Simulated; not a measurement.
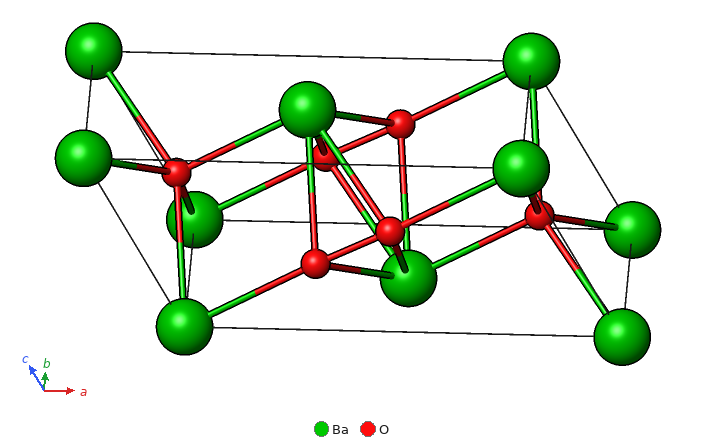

We look at a ball-and-stick model of the crystal from a general direction. The conventional unit cell is outlined; an atom on or near a face, edge or corner is repeated at each equivalent position. Cell: a = 7.641 Å, b = 3.774 Å, c = 3.774 Å, α = 90.00°, β = 117.86°, γ = 90.00°.

- Formula: BaO$_{2}$.
- Space group C2/m (No. 12), lattice base-centred monoclinic.
- Counting shared atoms by their share gives 2 Ba, 4 O, or 6 atoms.
- Around each Ba lie ten O at about 2.6 to 2.8 Å. Each O has five Ba and one O (about 2.6 to 2.8 Å to Ba, 1.5 Å to O).
- With all bonds counted the structure is a three-dimensional framework. Leaving out the bonds to Ba, what remains is separate O2 groups.

The starting point was a structure listed in the Materials Project. The cell was then strained or its atoms displaced on purpose. It went into a calculation with the program.

The run behind this (6 atoms in its input, 3 SCF iterations) took 77 s (wall time) on one thread (processor not recorded). The program was a development build.
